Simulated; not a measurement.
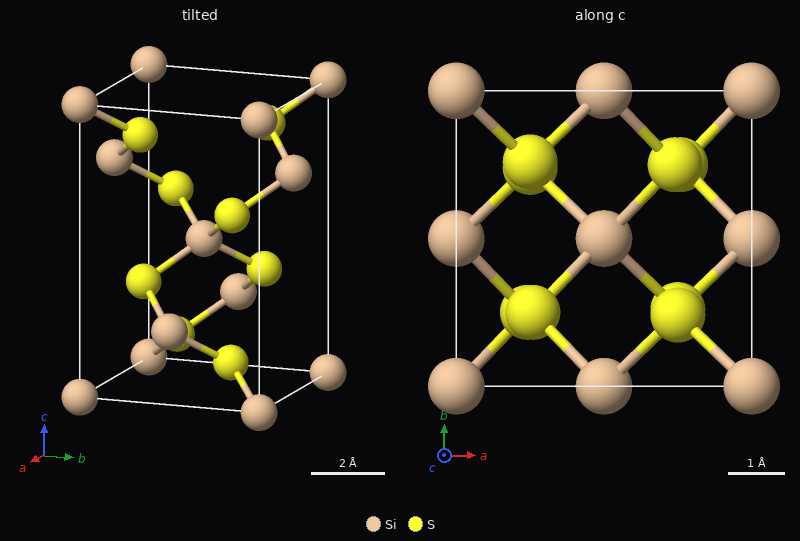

This ball-and-stick model is shown slightly off an axis and along the c axis. The wireframe shows the conventional unit cell.

SiS2, space group I-42d (No. 122), a = 5.304 Å, b = 5.304 Å, c = 8.294 Å, α = 90.00°, β = 90.00°, γ = 90.00°. The initial geometry was a structure based on an entry of the Crystallography Open Database. The cell was then strained or its atoms displaced on purpose. It was the input of a calculation with the program.

This one geometry was computed with an electronic-structure code (DFT, plane waves, PAW) at three levels of theory: HSE06, r2SCAN and PBE. It was relaxed with r2SCAN and then strained.

**Which level gives the highest pressure at this volume, and what does that say about its equilibrium volume?**

Highest: PBE (7.9 GPa), which points to the largest equilibrium volume. Lowest, with the smallest volume: HSE06 (5.8 GPa) and r2SCAN (6.1 GPa). Levels within 0.5 GPa of each other can't be told apart.

**How does the band gap change with the level of theory?**

PBE: a gap of 2.54 eV, indirect, though the smallest direct gap is only 9 meV larger; r2SCAN: a gap of 2.88 eV, indirect; HSE06: a gap of 3.49 eV, direct.

**Collect the results in a table.**

| level | cutoff (eV) | k-mesh of the run's cell | gap (eV) | pressure (GPa) |
| --- | --- | --- | --- | --- |
| HSE06 | 420 | 4×4×4 | 3.49 | 5.8 |
| r2SCAN | 500 | 6×6×6 | 2.88 | 6.1 |
| PBE | 420 | 6×6×6 | 2.54 | 7.9 |

Gaps are taken on the k-mesh, the band path or extra points of each run.

Wall-clock times with 6 atoms in the input: PBE single point, 2.6 s; r2SCAN single point, 5.8 s; HSE06 single point, 56 s. They ran on 4 threads of Arm Neoverse V1. Launch command: `dft run input.yaml --threads 4 --pin off --max-ram 4608MiB --backend cpu --events-out ev --progress --plain --runs-dir out`. Each time covers all that its run computed. The hosts were shared with other jobs. The program was a development build.
